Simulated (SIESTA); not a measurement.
## A series of single points on NbB2

System: NbB2 (P6/mmm, 3 atoms in the cell).
Method: Kohn-Sham DFT of a periodic cell, PBEsol, PseudoDojo 0.4 standard, converted to PSML, no spin polarisation (SIESTA 5.4.2).

The 6 runs differ only in the geometry, by an even scaling of the cell at fixed fractional positions. The structure derives from an entry of the Crystallography Open Database.

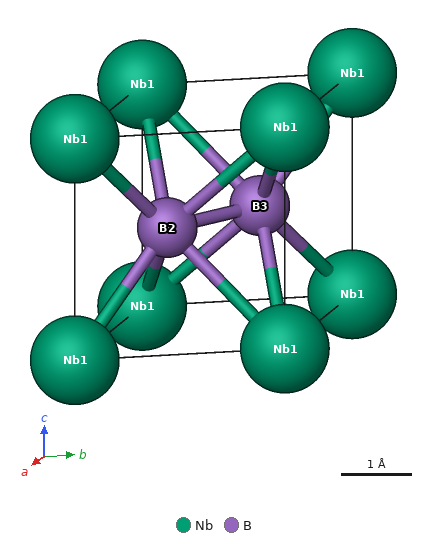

Figure 1. The structure of run 4 (ball-and-stick view of the cell of the calculation, seen slightly off an axis; atoms are numbered from 1 in the order of the input). An atom can appear more than once, as a periodic image.

## Input of run 4
```
SystemName                      NbB2
SystemLabel                     NbB2
NumberOfSpecies                 2
NumberOfAtoms                   3
%block ChemicalSpeciesLabel
  1  41 Nb
  2   5 B
%endblock ChemicalSpeciesLabel

LatticeConstant                 1.0 Ang
%block LatticeVectors
     3.0860000000     0.0000000000     0.0000000000
    -1.5430000000     2.6725543961     0.0000000000
     0.0000000000     0.0000000000     3.3060000000
%endblock LatticeVectors
AtomicCoordinatesFormat         Fractional
%block AtomicCoordinatesAndAtomicSpecies
     0.0000000000     0.0000000000     0.0000000000  1  Nb
     0.6666666667     0.3333333333     0.5000000000  2  B
     0.3333333333     0.6666666667     0.5000000000  2  B
%endblock AtomicCoordinatesAndAtomicSpecies

%block kgrid.MonkhorstPack
   10   0   0  0.0
    0  10   0  0.0
    0   0   8  0.0
%endblock kgrid.MonkhorstPack
XC.Functional                   GGA
XC.Authors                      PBEsol
PAO.BasisSize                   DZP
PAO.EnergyShift                 0.003 Ry
Mesh.Cutoff                     800 Ry
OccupationFunction              FD
ElectronicTemperature           0.05 eV
MaxSCFIterations                120
SCF.MustConverge                false
SCF.Mixer.Method                Pulay
SCF.Mixer.Weight                0.25
SCF.Mixer.History               8
SCF.DM.Tolerance                5.0e-05
SCF.H.Tolerance                 1.0e-03 eV
WriteForces                     true
Charge.Mulliken                 end
Charge.Hirshfeld                end
Charge.Voronoi                  end
SaveRho                         true
SaveElectrostaticPotential      true
%block PAO.Basis
  Nb 5
  n=4 0 2
    3.366 0.000
  n=5 0 2
    9.113 0.000
  n=4 1 2
    3.905 0.000
  n=5 1 1
    9.113
  n=4 2 2
    7.312 0.000
%endblock PAO.Basis
```

Command:
```bash
siesta < NbB2.fdf > NbB2.out 2>&1
```

Run 5 has the same physical settings and fractional positions; its lattice vectors (Å) are:
```
   3.106438    0.000000    0.000000
  -1.553219    2.690254    0.000000
   0.000000    0.000000    3.327895
```

## Results, with one run withheld

```tsv
run	volume per atom (Å³)	free energy per atom, from the lowest run given (meV)	pressure (GPa)
1	8.543	44.79	24.75
2	8.725	21.43	16.61
3	8.907	6.81	9.34
4	9.089	0.00	2.79
5	9.271	?	?
6	9.452	7.17	−8.67
```

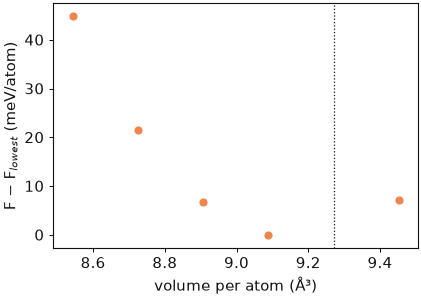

Figure 2. Free energy per atom of the runs given; the dotted line marks run 5.

Estimate the energy of run 5 from the others.

A cubic polynomial in V^(−2/3) (the Birch–Murnaghan form), fitted to the 5 runs given, misses them by at most 0.02 meV per atom. With x = V^(−2/3) − 0.23225 Å⁻², it reads F = 5.2833 + 2984 x + 3.7366e+05 x² − 90757 x³ (meV per atom). At run 5 it gives 0.38 meV per atom, and the run itself gives 0.32. The slope of the fit gives a pressure −dF/dV of −3.27 GPa there, and the run prints −3.25 GPa. The fit has its minimum at 9.170 Å³ per atom, where V d²F/dV² gives 303 GPa. Cell shape and fractional positions are held, so this is the stiffness under even scaling; the relaxed bulk modulus wasn't computed.

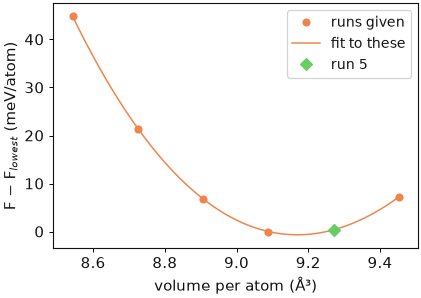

Figure 3. The fit and the withheld run.

## Some lines of the output (run 5)
```
[...]
outcell: Cell volume (Ang**3)        :     27.8116
stepf: Fermi-Dirac step function
siesta: Etot    =     -1847.778847
siesta: FreeEng =     -1847.786597
        iscf     Eharris(eV)        E_KS(eV)     FreeEng(eV)     dDmax    Ef(eV) dHmax(eV)
siesta: E_KS(eV) =            -1855.5639
siesta: E_KS - E_eggbox =     -1855.5639
siesta: Etot    =     -1855.563850
siesta: FreeEng =     -1855.574320
siesta:         Fermi =      -6.002338
siesta: Cell volume =         27.811569 Ang**3
    Orbital volume contribution        =           3.826246 eV
```

Notes: Points of doubt noted for this run: mulliken charges of long orbitals. With a small basis of atomic orbitals these values can differ much from converged plane-wave results.

Run times: 6 timed runs behind this (PBEsol single point; inputs of 3 atoms) took 2.1 to 3 min of wall time each (median 2.3 min), on one thread of AMD EPYC 9R45 (Zen 5). Launch command of the longest: `siesta NbB2.fdf > NbB2.out 2>&1`. The hosts were shared with other jobs, which can slow a run.
